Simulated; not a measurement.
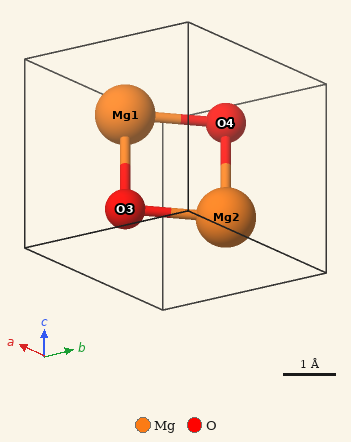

The structure (ball-and-stick view of the cell of the calculation, seen at an oblique angle; atoms are numbered from 1 in the order of the input). Near neighbours in the crystal (not all of them lie inside the picture): Mg has 5 O at 1.97 to 2.22 Å; O has 5 Mg at 1.97 to 2.22 Å.

## MgO: a failed or faulty run and its cure

System: MgO (P6₃/mmc, 4 atoms in the cell).
Method of run A: DFT, PBE, plane waves, PAW, PAW set soft_1, Ueff = 30 eV on Mg f.

The structure derives from a Materials Project entry. Text and figures count atoms from 1; the logs count them from 0 in places.

### The input, run A
```yaml
crystal:
  lattice:
    - [3.4100907608, 0.0, 0.0]
    - [-1.7050453804, 2.953225228, 0.0]
    - [0.0, 0.0, 4.4481223884]
  atoms:
    - { symbol: Mg, position: [0.6666666667, 0.3333333333, 0.75] }
    - { symbol: Mg, position: [0.3333333333, 0.6666666667, 0.25] }
    - { symbol: O, position: [0.6666666667, 0.3333333333, 0.25] }
    - { symbol: O, position: [0.3333333333, 0.6666666667, 0.75] }
basis:
  ecutwfc: 520.0
kpoints:
  mp_grid: { grid: [9, 9, 6] }
hamiltonian:
  xc: pbe
  pseudopotentials: { kind: paw, paw: { folder: soft_1 } }
  hubbard: { sites: [{ species: Mg, l: f, u_eff: 30.0 }] }
scf:
  occupations: { method: gaussian, width: 0.05 }
  max_iter: 100
output:
  forces: true
  eigenvalues: true
  stress: true
```

Command:
```bash
dft run input.yaml --threads 1 --pin off --max-ram 2048MiB --backend cpu --events-out ev --progress --plain --runs-dir out
```

Hardware: 1 thread of Intel Xeon (Sapphire Rapids), 64 GiB of memory available, shared host.

### Output (run A)
```
Error: inconsistent input (hamiltonian.hubbard.sites[].l, hamiltonian.hubbard.sites[].shell): the file of Mg doesn't list 4f, and it can't be added: PBE doesn't bind the shell 4f of the free atom, whose level lies at +1.07 eV. Type an atom or ion with it (hamiltonian.pseudopotentials.projection_atoms), take another file or name another shell
```

> What should be changed in this input?

The input was spoiled on purpose: a U on a shell that isn't there (`hamiltonian.hubbard`). The program refused the input: “inconsistent input (hamiltonian.hubbard.sites[].l, hamiltonian.hubbard.sites[].shell): the file of Mg doesn't list 4f, and it can't be added: PBE doesn't bind the shell 4f of the free atom, whose level lies at +1.07 eV …”

A run of the same system that converges differs from this input as follows (lines with − go, lines with + come):
```diff
-  hubbard: { sites: [{ species: Mg, l: f, u_eff: 30.0 }] }
-  max_iter: 100
```

### Output, shortened to warnings, some set-up lines, iterations and results (run B)
```
Basis set: ecut = 520 eV, 1229 PW (Γ), exchange–correlation on 54×54×72 points (8 copies of the dense FFT grid, shifted against one another)
Symmetry: 24 space group operations
k-points: 48 of 486
Initial density: superposition of atomic densities (chi_scale 0.1, normalization cell, long waves kept (reshape's long-wave potential 0.00 eV rms))
[...]
SCF iter   1: F=—  HF=-4988.264032 eV  |F-HF|=—  |Δ(HF+E_count)|=         —  Δρ=6.96e-2  dr2=1.69e0  ethr=3.10e-3  ⟨swp⟩=6.0  Hψ=4711  notcnv=0
SCF iter   2: F=—  HF=-4988.038354 eV  |F-HF|=—  |Δ(HF+E_count)|=   2.26e-1  Δρ=3.64e-2  dr2=4.97e-1  ethr=3.10e-3  ⟨swp⟩=2.4  Hψ=2121  notcnv=0
SCF iter   3: F=—  HF=-4988.050662 eV  |F-HF|=—  |Δ(HF+E_count)|=   1.23e-2  Δρ=1.02e-2  dr2=6.21e-2  ethr=1.55e-3  ⟨swp⟩=3.0  Hψ=1737  notcnv=0  defer=1
SCF iter   4: F=—  HF=-4988.049600 eV  |F-HF|=—  |Δ(HF+E_count)|=   1.06e-3  Δρ=4.87e-3  dr2=7.17e-3  ethr=1.94e-4  ⟨swp⟩=2.1  Hψ=1531  notcnv=0
SCF iter   5: F=—  HF=-4988.050049 eV  |F-HF|=—  |Δ(HF+E_count)|=   4.49e-4  Δρ=1.22e-3  dr2=5.23e-4  ethr=2.24e-5  ⟨swp⟩=2.0  Hψ=1440  notcnv=0
SCF iter   6: F=—  HF=-4988.050954 eV  |F-HF|=—  |Δ(HF+E_count)|=   9.05e-4  Δρ=1.57e-4  dr2=5.44e-6  ethr=1.63e-6  ⟨swp⟩=2.0  Hψ=1424  notcnv=0
SCF iter   7: F=—  HF=-4988.051066 eV  |F-HF|=—  |Δ(HF+E_count)|=   1.12e-4  Δρ=1.86e-5  dr2=9.40e-8  ethr=3.13e-10  ⟨swp⟩=5.9  Hψ=5705  notcnv=0
SCF iter   8: F=-4988.051067 eV  HF=-4988.051067 eV  |F-HF|=1.71e-9  |Δ(HF+E_count)|=   2.71e-7  Δρ=3.46e-6  dr2=4.11e-9  ethr=2.94e-10  ⟨swp⟩=2.1  Hψ=3656  notcnv=0
SCF 1 converged in 8 iterations: F = -4988.051067 eV  dr2 = 4.11e-9
SCF converged after 8 iterations
Free energy (F): -4988.051067 eV
Harris-Foulkes:  -4988.051067 eV  (|F-HF|=1.71e-9)
Internal energy: -4988.051067 eV  (E = F + TS)
E sigma→0 (E₀):  -4988.051067 eV
Fermi energy:    7.691778 eV
--- Per-component energies (eV) ---
  E_band       = -653.923300
  E_kinetic    = 484.760360
  E_local      = -3829.332841  (includes V_loc(G=0)·N_el)
  E_nonlocal   = 494.238168
  E_hartree    = 1312.021923
  E_xc         = -200.272214
  E_vxc        = -256.440168  (∫ρ·V_xc dr)
  E_paw        = -926.519015  (= ΣΔE_a)
  E_vpaw       = -171.193860  (= ΣTr[D̂ρ^β])
  E_aug_tail   = 0.000430  (compensation charges beyond the density's cutoff)
  E_ewald      = -2322.947879
  E_smearing   = -0.000000  (= −TS)
  E_closure    = 0.000000  (closes the sum)
  Σ components = -4988.051067   (vs F -4988.051067, Δ=0.00e0)
--- Forces (eV/Å), atoms counted from 1 ---
  atom   1  Mg     0.00000000     0.00000000     0.00000000
  atom   2  Mg     0.00000000    -0.00000000     0.00000000
  atom   3  O      0.00000000     0.00000000     0.00000000
  atom   4  O     -0.00000000    -0.00000000     0.00000000
  max |Σ_I F_I| component: 3.59e-17 eV/Å
--- Stress (GPa, compression-positive) ---
        7.237768       0.000000       0.000000
       -0.000000       7.237768       0.000000
        0.000000       0.000000      -4.518534
  P = ⅓ Tr σ = 3.3190 GPa (33.190 kbar)
```

### The two runs side by side

```csv
quantity,run A,run B
outcome,refused,converged
free energy per atom (eV),–,−1247.0128
gap on the mesh (eV),–,3.27
pressure (GPa),–,3.32
volume per atom (Å³),–,11.20
largest force (eV/Å),–,0.000
SCF iterations,–,8
irreducible k-points,–,48
plane waves at Γ,–,1229
```
